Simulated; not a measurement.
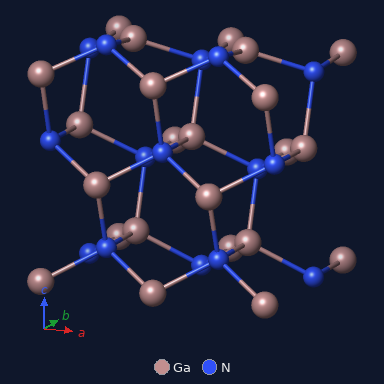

System: H on a slab of content GaN. The picture shows the clean slab (repeated in the plane, vacuum cut away).

Starting cell:
```
CELL_PARAMETERS angstrom
3.18260 0.00000 0.00000
0.00000 5.18540 0.00000
0.00000 0.00000 23.43110
ATOMIC_POSITIONS crystal
Ga 0.00000 0.00081 0.36277
N 0.00000 0.62419 0.36277
Ga 0.50000 0.50081 0.40198
N 0.50000 0.12419 0.40198
Ga 0.50000 0.00081 0.48040
N 0.50000 0.62419 0.48040
Ga 0.00000 0.49848 0.51719
N 0.00000 0.12318 0.51830
Ga 0.00000 0.00415 0.60119
N 0.00000 0.62915 0.59857
Ga 0.50000 0.46973 0.62469
N 0.50000 0.12354 0.63527
```

One of the inputs:
```
crystal:
  lattice:
    - [3.1825784901, 0.0, 0.0]
    - [0.0, 5.1854260745, 0.0]
    - [0.0, 0.0, 25.4311189179]
  atoms:
    - { symbol: Ga, position: [0.0, 0.0008058933, 0.3342361784] }
    - { symbol: "N", position: [0.0, 0.6241941067, 0.3342361784] }
    - { symbol: Ga, position: [0.5, 0.5008058933, 0.3703624408] }
    - { symbol: "N", position: [0.5, 0.1241941067, 0.3703624408] }
    - { symbol: Ga, position: [0.5, 0.0008058933, 0.4426149655] }
    - { symbol: "N", position: [0.5, 0.6241941067, 0.4426149655] }
    - { symbol: Ga, position: [0.0, 0.4984750077, 0.4765197321] }
    - { symbol: "N", position: [0.0, 0.1231761886, 0.477537707] }
    - { symbol: Ga, position: [0.0, 0.0041526083, 0.5539109473] }
    - { symbol: "N", position: [0.0, 0.6291486195, 0.5514917141] }
    - { symbol: Ga, position: [0.5, 0.469727349, 0.5755580599] }
    - { symbol: "N", position: [0.5, 0.1235442743, 0.5853130611] }
    - { symbol: H, position: [0.5, 0.1235442743, 0.6254214025], spin: 1.0 }
basis:
  ecutwfc: 420
kpoints:
  mp_grid: { grid: [8, 5, 1] }
hamiltonian:
  xc: pbesol
scf:
  occupations: { method: gaussian, width: 0.05 }
output:
  forces: true
  eigenvalues: true
  populations: true
  write_density: true
  write_potential: true
  elf: true
  volumetric_format: npy
magnetization:
  spin_polarized: true
relax:
  adjacent_minimum: "off"
  f_tol: 0.03
  max_steps: 70
  constraints: [{ sites: [0, 1, 2, 3, 4, 5] }]
efield:
  axis: 3
  dipole_correction: true
  ramp_width: 0.04
```

Launched with:
```bash
dft run input.yaml --threads 2 --pin off --max-ram 5120MiB --backend cpu --events-out ev --progress --plain --runs-dir out
```

Method: adsorption at several starting sites on a slab cut from the named crystal, one adsorbate a surface cell, the lower planes held, the adsorption energy counts from the clean slab and the free, spin-polarised adsorbate, negative where bound, plane waves with PAW datasets, Γ-centred k mesh. Level: PBEsol, collinear spin.

crystal formula GaN; crystal space group number 186; Miller index h 1; Miller index k 0; Miller index l 0; top plane GaN; bottom plane GaN; planes 6; surface cell (1, 1); slab thickness as cut 6.43 Å; vacuum 17 Å; surface area 16.5 Å²; wave cutoff 420 eV; k mesh 8×5×1; occupations Gaussian; smearing width 0.05 eV; boundary dipole corrected; adsorbate H.

Sites are named by a rule of distances and placed in fractions of the cell vectors a and b; the slab's top layers relax too; key: 1 = top site at (0.50, 0.12); 2 = hollow site at (0.33, 0.74).

Predict the adsorption energy of each starting site.

The adsorbate slid sideways from no. 2 (by 0.9 Å). Among these starts the lowest is no. 1, at −2.858 eV; no. 2 is 1.313 eV higher. The height over highest slab atom, in Å, is 0.825 for no. 1 and 1.488 for no. 2. The lateral move, in Å, is 0.35 for no. 1 and 0.89 for no. 2. The dipole change, in e Å, is 0.062 for no. 1 and −0.078 for no. 2.

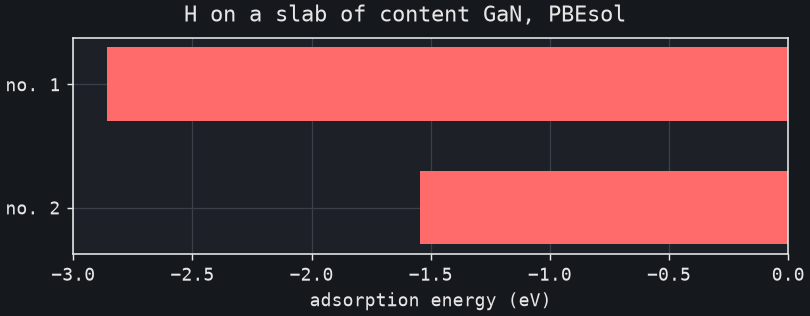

Limits of the calculation: odd k mesh can miss points on the zone edge; xc potential rough in thin density.

Time and hardware: 3 timed runs behind this (PBEsol relaxation; inputs of 12 to 13 atoms) took 2.9 to 27 min of wall time each, on 2 threads of Arm Neoverse V1. The hosts were shared with other jobs. The program was a development build.
